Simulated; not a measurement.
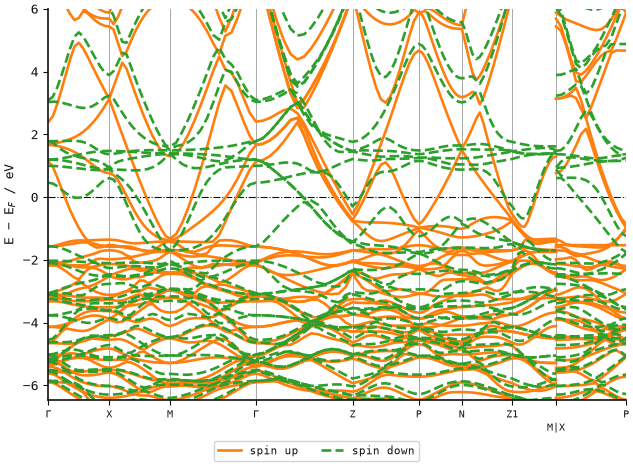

Band structure. Energies are counted from the Fermi level.

Input of the run:

```yaml
crystal:
  lattice:
    - [-3.2652766479, 3.2652766479, 2.0010586799]
    - [3.2652766479, -3.2652766479, 2.0010586799]
    - [3.2652766479, 3.2652766479, -2.0010586799]
  atoms:
    - { symbol: Au, position: [0.601544965, 0.204611735, 0.8061567] }
    - { symbol: Au, position: [0.795388265, 0.601544965, 0.39693323] }
    - { symbol: Au, position: [0.204611735, 0.398455035, 0.60306677] }
    - { symbol: Au, position: [0.398455035, 0.795388265, 0.1938433] }
    - { symbol: Mn, position: [0.0, 0.0, 0.0], spin: 4.0 }
hamiltonian:
  xc: lda
  pseudopotentials: { kind: paw }
magnetization:
  spin_polarized: true
kpoints:
  mp_grid: { grid: [8, 8, 8] }
  band_path:
    path:
      - [[0.0, 0.0, 0.0], [0.0, 0.0, 0.5], [-0.5, 0.5, 0.5], [0.0, 0.0, 0.0], [0.3438900764, 0.3438900764, -0.3438900764], [0.25, 0.25, 0.25], [0.0, 0.5, 0.0], [-0.3438900764, 0.6561099236, 0.3438900764], [-0.5, 0.5, 0.5]]
      - [[0.0, 0.0, 0.5], [0.25, 0.25, 0.25]]
    npoints: 14
scf:
  occupations: { method: fermi_dirac, width: 0.05 }
  n_extra_bands: 12
output:
  forces: true
  stress: true
  eigenvalues: true
  fatbands: true
  write_density: true
  write_potential: true
  elf: true
  volumetric_format: npy
```

System: MnAu₄, space group I4/m, 5 atoms in the primitive cell.

LDA, built-in PAW, collinear spin, ferromagnetic start, no spin-orbit coupling, 8×8×8 k mesh, 420 eV cutoff, Fermi-Dirac smearing of 0.05 eV.

Q: Metal, semiconductor or insulator?

A: A metal: 4 spin-up and 3 spin-down bands cross the Fermi level along this path.

Q: Which levels at Γ lie nearest to the Fermi level?

A: At Γ the nearest levels lie 1.56 eV below and 0.46 eV above the Fermi level.

The run ends ferromagnetic, with 4.09 μB a cell. Spin-orbit coupling is left out, which matters for Au. The magnetic state is the one that this start led to; another may lie lower. The PAW data sets were made with another functional. The cell is at −11 GPa in this functional. The cell is a database's computed one. In reduced coordinates of the cell that was run, X is (0, 0, 0.5), M is (−0.5, 0.5, 0.5), Z is (0.344, 0.344, −0.344), P is (0.25, 0.25, 0.25), N is (0, 0.5, 0) and Z1 is (−0.344, 0.656, 0.344).

Timing: the LDA band structure behind this (5 atoms in its input) needed 26 s (wall time) on 2 threads of Intel Xeon 6975P-C (Granite Rapids), with a peak memory of 0.8 GiB. Launch command: `dft run input.yaml --threads 2 --pin off --max-ram 5632MiB --backend cpu --events-out ev --progress --plain --runs-dir out`. The host was shared, so the time is rough. The program was a development build.
